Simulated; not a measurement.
A structure file:

```
CELL_PARAMETERS angstrom
4.75827 -1.52366 5.64779
6.13871 4.57098 0.00364
-1.38044 6.09464 5.64415
ATOMIC_POSITIONS crystal
Al 0.00000 0.00000 0.00000
Ga 0.25200 0.74751 0.75499
Ga 0.75501 0.24580 0.25204
Ga 0.50299 0.49710 0.50264
Ga 0.05565 0.58040 0.57862
Ga 0.30542 0.32920 0.32884
Ga 0.80498 0.82999 0.83003
Ga 0.55672 0.07899 0.07918
Ga 0.18739 0.94789 0.33418
Ga 0.43551 0.69940 0.08586
Ga 0.93892 0.19771 0.58696
Ga 0.68944 0.44714 0.83664
Ga 0.87018 0.63060 0.24426
Ga 0.11883 0.37601 0.99555
Ga 0.61933 0.87865 0.49616
Ga 0.36610 0.12809 0.74759
O 0.14831 0.16809 0.91130
O 0.40277 0.92128 0.65967
O 0.90324 0.42214 0.15958
O 0.65498 0.67084 0.40994
O 0.90398 0.40747 0.67061
O 0.15350 0.15513 0.42108
O 0.65300 0.65579 0.92236
O 0.40683 0.90445 0.17310
O 0.24178 0.72908 0.51443
O 0.49238 0.47793 0.26346
O 0.99026 0.98232 0.76998
O 0.74961 0.22334 0.01096
O 0.82111 0.85146 0.06639
O 0.06552 0.59877 0.81835
O 0.56703 0.09853 0.31674
O 0.31539 0.34804 0.56827
O 0.58026 0.06393 0.84796
O 0.83295 0.81677 0.59686
O 0.33280 0.31462 0.09578
O 0.08330 0.56498 0.34641
O 0.47539 0.51252 0.73550
O 0.72637 0.26134 0.48444
O 0.21968 0.77259 0.98527
O 0.97952 0.01287 0.22556
```

Q: Characterise the structure given above.

A: The structure is one of AlGa15O24. The structure is triclinic, space group P1. It has 40 atoms to the cell (1 Al, 15 Ga, 24 O). Al is linked to six O in a distorted octahedral arrangement at 1.89 to 2.00 Å. The bonds build a three-dimensional framework.

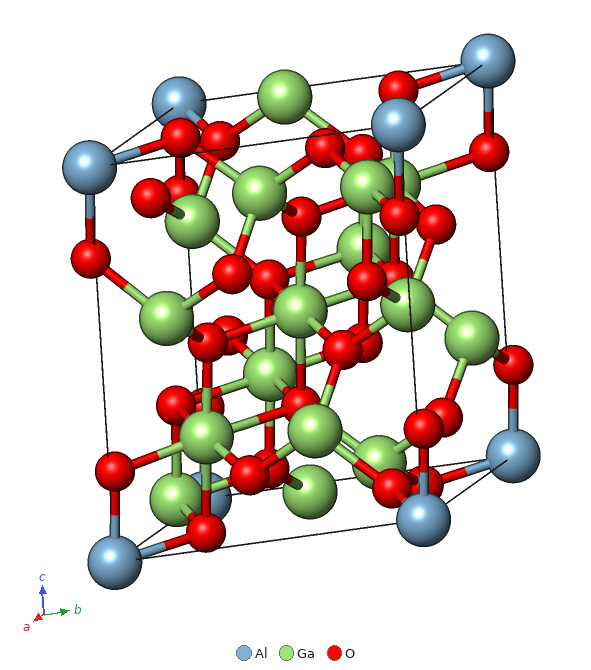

A ball-and-stick rendering, viewed slightly off an axis. The outline marks the simulation cell.

The structure comes from a structure listed in the Materials Project, repeated into a supercell with a point defect put in. The atoms were relaxed in a fixed cell with DFT PBEsol, scalar-relativistic, plane waves, PAW.

Run time: the PBEsol relaxation behind this (40 atoms in its input) needed 94 s of wall time on 8 threads of Arm Neoverse N1, with a peak memory of 2 GiB. The command was `dft run input.yaml --threads 8 --pin off --max-ram 16384MiB --backend cpu --events-out ev --progress --plain --runs-dir out`. The host was shared with other jobs. The program was a development build.
